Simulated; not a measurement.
# Geometry relaxation of GdSi7O16 (charge −1) (part 1 of 4)

- system: GdSi7O16 (defect cell, 24 atoms in the cell, total charge −1)
- method: DFT PBEsol, scalar-relativistic, plane waves, PAW, spin-polarised

The structure derives from a Materials Project entry. It belongs to a series of runs on one base structure; here: Gd_Si, charge -1, atoms relaxed at the host's cell. Figures and captions count atoms from 1; the log counts them from 0 in places.

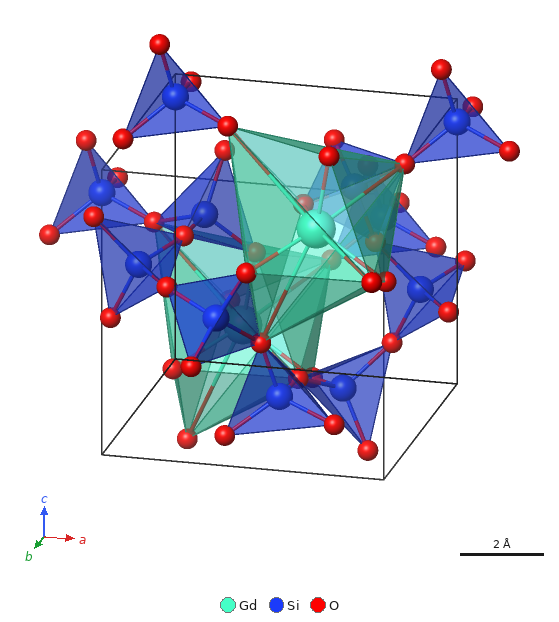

Figure 1. The starting structure (polyhedral view of the cell of the calculation, seen at an oblique angle; polyhedra are completed across the faces of the cell). An atom can appear more than once, as a periodic image.

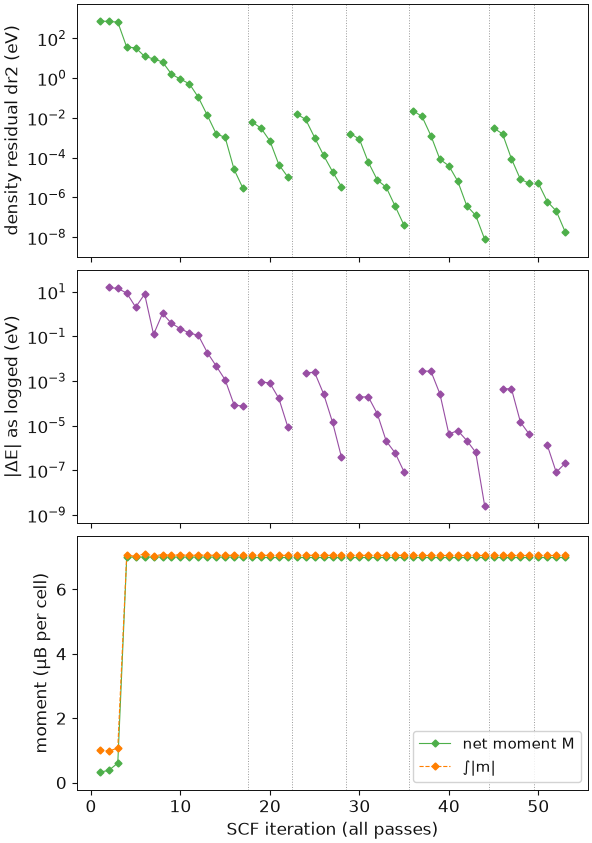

Figure 2. Convergence of the self-consistent field: density residual dr2, size of the energy change and magnetic moment against the SCF iteration. The dotted lines part the SCF passes of the relaxation: geometry steps, rejected trials and re-solves on a re-selected basis. The 7 passes take 4 to 17 iterations each, 53 in all. The net moment goes from 0.3 to 7.0 μB per cell.

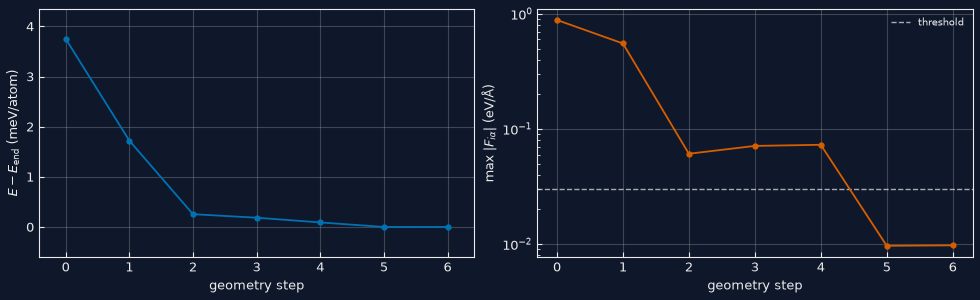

Figure 3. Progress of the relaxation, step by step (the first geometry is step 0 here and step 1 in the log).

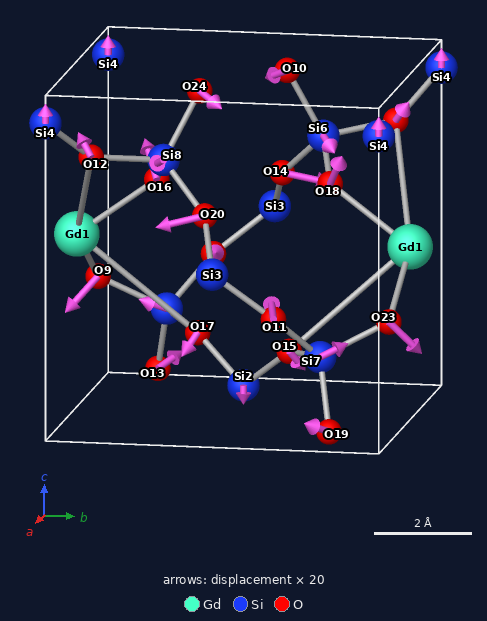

Figure 4. The starting structure with the displacements as pink arrows, magnified 20 times (ball-and-stick view of the cell of the calculation, seen slightly off an axis). Over 6 geometry steps the energy falls by 3.8 meV per atom. The largest force component goes from 0.88 to 0.0098 eV/Å. The largest moves, 0.053 Å, are those of O11, O14, O20 and O21. Largest moves by element: O 0.053 Å, Si 0.034 Å. Gd stays in place. The lattice vectors keep their values. Among the contacts that change: Si5–O9 1.603 → 1.586 Å, Si5–O17 1.646 → 1.657 Å, Si5–O13 1.624 → 1.634 Å, Gd1–O16 2.123 → 2.128 Å. Among the angles that change: Si3–O21–Si5 152.7° → 156.2°, O16–Si8–O20 107.9° → 110.4°, Si2–O10–Si6 143.0° → 140.7°. (Atoms are counted from 1 in the order of the input.)

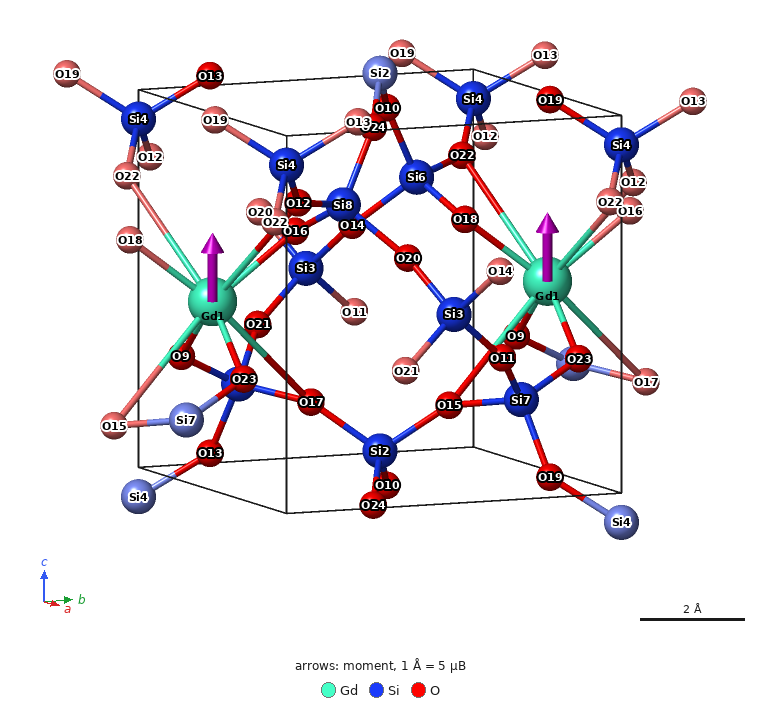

Figure 5. Magnetic moments of the sites as pink arrows (ball-and-stick view of the cell of the calculation, seen slightly off an axis; neighbours outside the cell are drawn fainter; atoms are numbered from 1 in the order of the input); small moments hardly show. The run is collinear, so the axis drawn is arbitrary. Site moments: Gd1 (6.71 μB). They are counted near the atoms and needn't add up to the moment of the cell.

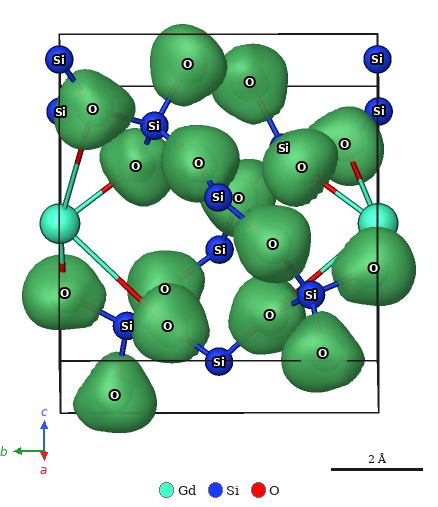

Figure 6. Isosurface of the ELF at 0.75 (green), seen at an oblique angle. Core shells and regions of very low density are left out. Sticks mark near contacts. The outline is the calculation cell. Profiles from the grid: Si–O (1.59 Å): the ELF peaks at about 0.85 between the atoms (a shared but strongly polarised pair). Gd–O (2.13 Å): the ELF peaks at about 0.85 in the valence shell of O, 0.6 Å from its nucleus, and drops to about 0.20 between the two atoms. The plotted fields are those of the smooth pseudo-waves, so they aren't physical inside the PAW spheres.

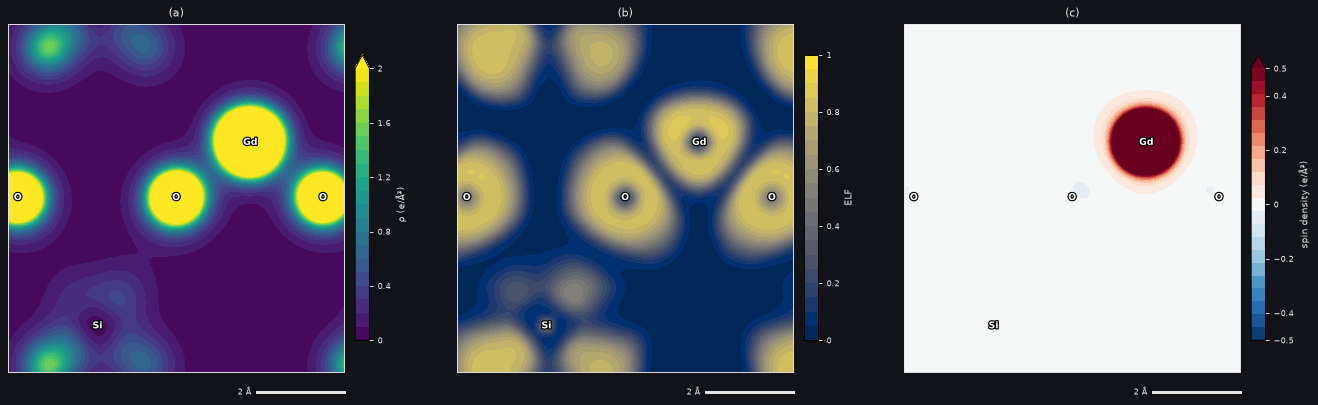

Figure 7. (a) valence charge density (pseudo); (b) electron localisation function; (c) spin density (up minus down) on the (010) plane of the calculation cell. The section cuts through Gd, Si and O sites. Gd–O (2.13 Å): ρ at the midpoint is about 0.73 e/Å³; the ELF peaks at about 0.85 in the valence shell of O, 0.6 Å from its nucleus, and drops to about 0.20 between the two atoms. The density dies away to nearly zero in the voids. The strong features right at Gd lie inside the PAW spheres (semicore, d or f shells) and say nothing about bonding. The largest spin moments sit on Gd: +6.7 μB in one cell of 24 atoms: a single local moment. The cell of the calculation (24 atoms) carries 7.0 μB net.

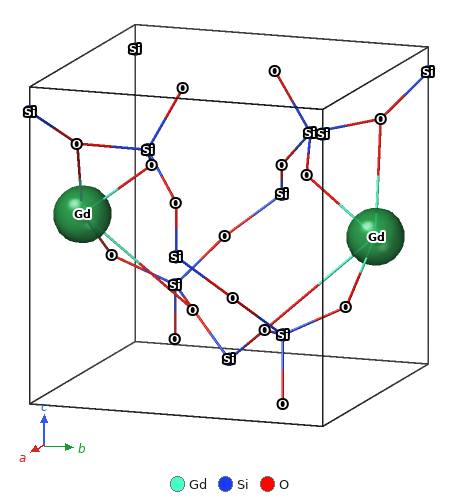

Figure 8. Isosurfaces of the magnetisation density (up minus down) at +1.5 (green) and −1.5 e/Å³ (red), seen slightly off an axis. Sticks mark near contacts. The outline is the calculation cell. The largest spin moments sit on Gd: +6.7 μB in one cell of 24 atoms: a single local moment. The cell of the calculation (24 atoms) carries 7.0 μB net. Only one sign reaches the isovalue.

These pictures come from the run below.

The input
```yaml
crystal:
  lattice:
    - [-4.9817508079, -4.9817508079, 0.0]
    - [-4.9817508079, 4.9817508079, 0.0]
    - [0.0, 0.0, -7.3354258847]
  atoms:
    - { symbol: Gd, position: [0.5, 0.0, 0.5], spin: 7.0 }
    - { symbol: Si, position: [0.5, 0.5, 0.0804641206] }
    - { symbol: Si, position: [1.0, 0.5, 0.5] }
    - { symbol: Si, position: [1.0, 1.0, -0.0804641206] }
    - { symbol: Si, position: [0.1996723903, 0.2134508086, 0.2324740035] }
    - { symbol: Si, position: [0.2865491914, 0.6996723903, 0.7675259965] }
    - { symbol: Si, position: [0.8003276097, 0.7865491914, 0.2324740035] }
    - { symbol: Si, position: [0.7134508086, 0.3003276097, 0.7675259965] }
    - { symbol: O, position: [0.2568655375, 0.0180358014, 0.3300073852] }
    - { symbol: O, position: [0.3318856202, 0.5996566419, 0.9622572949] }
    - { symbol: O, position: [0.9450647371, 0.6737271916, 0.3665808014] }
    - { symbol: O, position: [0.8422519509, 0.1074524734, 0.7941548002] }
    - { symbol: O, position: [0.0996566419, 0.1681143798, 0.0377427051] }
    - { symbol: O, position: [0.1737271916, 0.5549352629, 0.6334191986] }
    - { symbol: O, position: [0.6074524734, 0.6577480491, 0.2058451998] }
    - { symbol: O, position: [0.5180358014, 0.2431344625, 0.6699926148] }
    - { symbol: O, position: [0.3925475266, 0.3422519509, 0.2058451998] }
    - { symbol: O, position: [0.4819641986, 0.7568655375, 0.6699926148] }
    - { symbol: O, position: [0.9003433581, 0.8318856202, 0.0377427051] }
    - { symbol: O, position: [0.8262728084, 0.4450647371, 0.6334191986] }
    - { symbol: O, position: [0.0549352629, 0.3262728084, 0.3665808014] }
    - { symbol: O, position: [0.1577480491, 0.8925475266, 0.7941548002] }
    - { symbol: O, position: [0.7431344625, 0.9819641986, 0.3300073852] }
    - { symbol: O, position: [0.6681143798, 0.4003433581, 0.9622572949] }
  host:
    lattice:
      - [-2.490875404, 2.490875404, 3.6677129423]
      - [2.490875404, -2.490875404, 3.6677129423]
      - [2.490875404, 2.490875404, -3.6677129423]
    atoms:
      - { symbol: Si, position: [0.0, 0.0, 0.0] }
      - { symbol: Si, position: [0.75, 0.25, 0.5] }
      - { symbol: O, position: [0.375, 0.2214284677, 0.3464284677] }
      - { symbol: O, position: [0.9714284677, 0.625, 0.8464284677] }
      - { symbol: O, position: [0.7785715323, 0.125, 0.1535715323] }
      - { symbol: O, position: [0.875, 0.0285715323, 0.6535715323] }
total_charge: -1
basis:
  ecutwfc: 420
  xc_grid: 2
kpoints:
  mp_grid: { grid: [2, 2, 2], shift: [0.5, 0.5, 0.5] }
hamiltonian:
  xc: pbesol
scf:
  occupations: { method: gaussian, width: 0.02 }
  lower_state_search: "off"
output:
  forces: true
  stress: false
  eigenvalues: true
  populations: true
  hubbard: { sites: [{ species: Gd, l: f }] }
  charged_corrections:
    defect_position: [0.5, 0.0, 0.5]
    epsilon: [[3.8701, 0.0, 0.0], [0.0, 3.8701, 0.0], [0.0, 0.0, 4.095]]
  write_density: true
  write_potential: true
  elf: true
  volumetric_format: npy
magnetization:
  spin_polarized: true
relax:
  adjacent_minimum: "off"
  f_tol: 0.03
  max_steps: 40
```

Launched with:
```bash
dft run input.yaml --threads 8 --pin off --max-ram 16384MiB --backend cpu --events-out ev --progress --plain --runs-dir out
```

What the program printed
```
Gd: projections on atomic orbitals take those of the free atom [Kr 4d10] 4f7 5s2 5p6 5d1 6s2, of charge +0.00 (hamiltonian.pseudopotentials.projection_atoms); the dataset's partial waves leave at most 2.5e-4 of an orbital's norm unspanned inside its sphere
Engine: dft, aarch64-unknown-linux-gnu
Pseudopotentials: kind: paw
Pseudopotential: Gd, paw, valence charge 18, recommended cutoff 420 eV (normal), Gd.paw
Pseudopotential: Si, paw, valence charge 4, recommended cutoff 420 eV (normal), Si.paw
Pseudopotential: O, paw, valence charge 6, recommended cutoff 420 eV (normal), O.paw
Functional definition: PBEsol
  exchange = pbesol_x
  correlation = pbesol_c
Crystal: 24 atoms, lattice volume = 364.099 Å³
Basis set: ecut = 420 eV, 7109 PW (Γ), exchange–correlation on 96×96×100 points (8 copies of the dense FFT grid, shifted against one another)
Bands: 99, of which v1, the nominal top of the filled ones, is band 72 counted from 1 (71 counted from 0)
Symmetry: 4 space group operations
Space group: P-4 (ITA 81), of the structure as read, at distance tolerance 7.1e-5 Å
Magnetic group: BNS 81.33 (UNI 693), of the structure as read, at distance tolerance 7.1e-5 Å
k-points: 1 of 8 (time reversal used)
Non-local potential: Gd, projectors of the file, l = 0: 3, l = 1: 2, l = 2: 2, l = 3: 3
Non-local potential: Si, projectors of the file, l = 0: 2, l = 1: 2, l = 2: 2
Non-local potential: O, projectors of the file, l = 0: 2, l = 1: 2, l = 2: 1
PAW form: soft (Blöchl's): semilocal exchange-correlation on the pseudo side does not see the compensation charge
PAW frozen core: Gd, regenerated for the run's functional, and the local potential with it (the file was generated under x = pbe(κ = 0.804, μ = 0.2195149727645171), c = pbe(β = 0.06672455060314922))
PAW frozen core: Si, regenerated for the run's functional, and the local potential with it (the file was generated under x = pbe(κ = 0.804, μ = 0.2195149727645171), c = pbe(β = 0.06672455060314922))
PAW frozen core: O, regenerated for the run's functional, and the local potential with it (the file was generated under x = pbe(κ = 0.804, μ = 0.2195149727645171), c = pbe(β = 0.06672455060314922))
PAW one-centre angular grid: Gd, 590 points (default); XC on 64 Gauss nodes
PAW one-centre angular grid: Si, 110 points (default); XC on 64 Gauss nodes
PAW one-centre angular grid: O, 110 points (default); XC on 64 Gauss nodes
Initial density: superposition of atomic densities (chi_scale 0.1, normalization cell, long waves kept (reshape's long-wave potential 0.33 eV rms))
Starting moments: Σ|m| = 7 μB on 1 of 24 sites
Initial wavefunctions: pseudopotential atomic-orbital guess
Functional: x = pbesol(κ = 0.804, μ = 0.12345679012345678), c = pbesol(β = 0.046)
```

Run time: the PBEsol relaxation behind this (24 atoms in its input) took 16 s of wall time on 8 threads of Arm Neoverse V1, with a peak memory of 0.76 GiB. The machine was shared with other jobs. The program was a development build.
